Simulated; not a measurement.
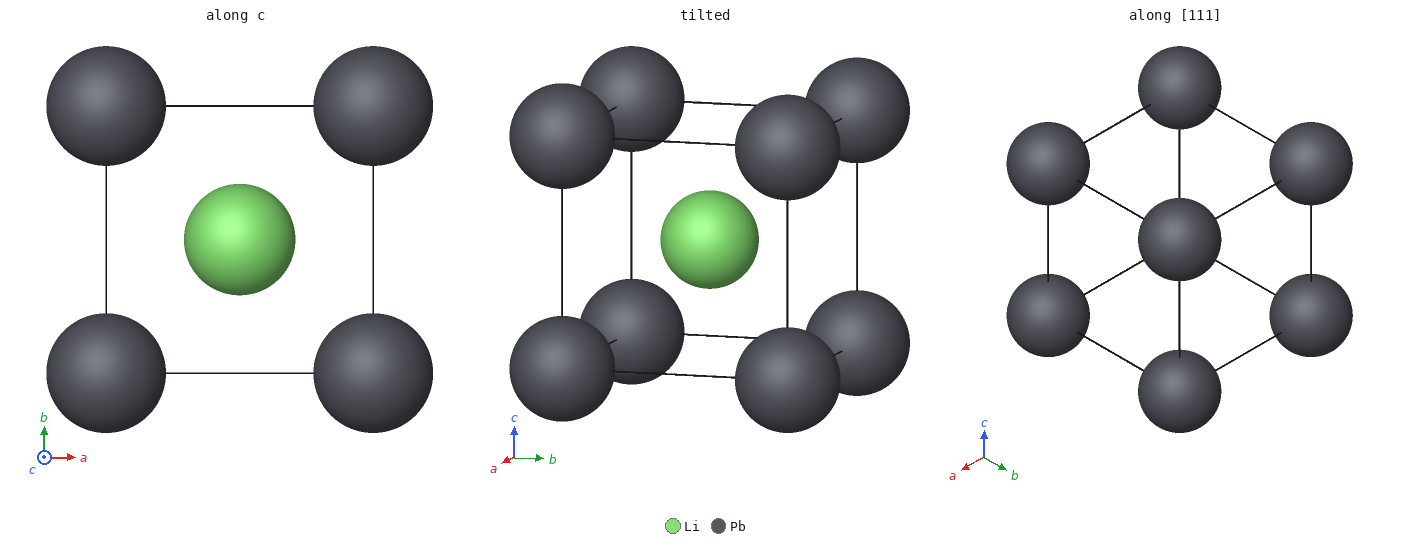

The figure gives a spheres-only picture of the atoms, viewed along the c axis, slightly off an axis and along [111]. The outline marks the conventional unit cell.

Find the formula by counting the atoms in the cell.

Answer. LiPb. The cell holds 1 Li, 1 Pb, counting shared atoms by their share.

State the lattice type.

Answer. Primitive cubic.

Space group?

Answer. Pm-3m (No. 221), with Li on 1b and Pb on 1a.

Which textbook structure type do you recognise?

Answer. Caesium chloride (CsCl, B2) type.

It goes back to a structure as deposited in the Crystallography Open Database. Earlier steps of the study, as a rule a relaxation of our own, may have changed the cell and positions, so they can lie some per cent off the listed ones. The program was used for an electronic-structure calculation on it.

Timing: the PBEsol elastic-constant run behind this (2 atoms in its input) needed 2.5 min of wall time on one thread of Arm Neoverse V1, with a peak memory of 0.52 GiB. The host was shared, and the program was a development build.
